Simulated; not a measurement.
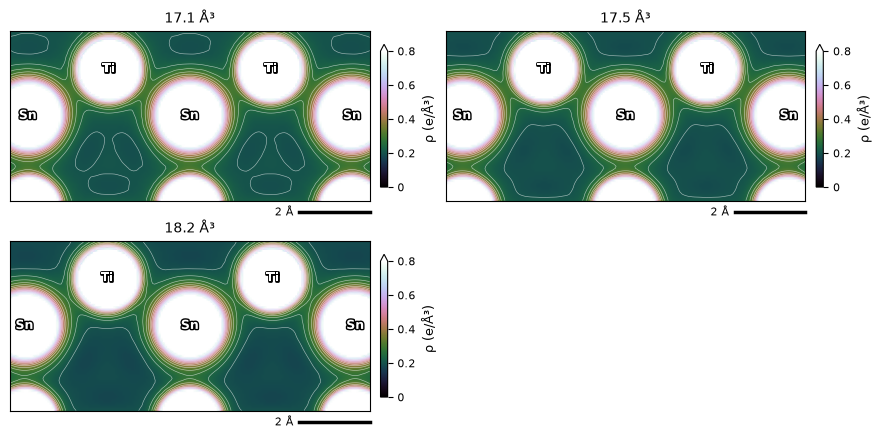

Ti₂Sn. The valence pseudo-density of cells scaled evenly to different volumes (given per atom above each panel), on the (001) plane of each (indices in the axes of the cell below), at one length scale and on one colour scale.

Theory: Kohn-Sham DFT of a periodic cell, PBEsol, built-in PAW.

The largest cell:

```cif
data_structure
_symmetry_space_group_name_H-M 'P 1'
_symmetry_Int_Tables_number 1
_cell_length_a 4.7443
_cell_length_b 4.7443
_cell_length_c 5.8118
_cell_angle_alpha 90.000
_cell_angle_beta 90.000
_cell_angle_gamma 120.000
_cell_volume 113.29
loop_
_atom_site_label
_atom_site_type_symbol
_atom_site_fract_x
_atom_site_fract_y
_atom_site_fract_z
_atom_site_occupancy
Sn1 Sn 0.66667 0.33333 0.75000 1
Sn2 Sn 0.33333 0.66667 0.25000 1
Ti1 Ti 0.00000 0.00000 0.50000 1
Ti2 Ti 0.00000 0.00000 0.00000 1
Ti3 Ti 0.66667 0.33333 0.25000 1
Ti4 Ti 0.33333 0.66667 0.75000 1
```

| volume (Å³/atom) | Ti–Sn contact in the plane (Å) | ρ at its midpoint (e/Å³) | pressure (GPa) | 
| --- | --- | --- | --- |
| 17.10 | 2.650 | 0.313 | 5.0 | 
| 17.46 | 2.668 | 0.305 | 2.1 | 
| 18.17 | 2.704 | 0.290 | −2.8 | 
| 18.52 | 2.722 | ? | ? | 
| 18.88 | 2.739 | 0.277 | −6.8 | 

### What values belong in the row with question marks?

Over the known rows ln ρ falls by 1.37 per Å of Ti–Sn distance (a least-squares line), which gives 0.283 e/Å³ at 2.722 Å; the calculation gives 0.283 e/Å³. For the pressure, a straight line in volume between the neighbouring rows gives −4.8 GPa; the calculation gives −4.9.

Time and hardware: 5 timed runs behind this (PBEsol single point; inputs of 6 atoms) took 4.9 to 5.3 s of wall time each (median 5.2 s), on one thread of Intel Xeon at 2.3 GHz. Launch command: `dft run input.yaml --threads 1 --pin off --max-ram 3584MiB --backend cpu --events-out ev --progress --plain --runs-dir out`. The hosts were shared with other jobs. The program was a development build.
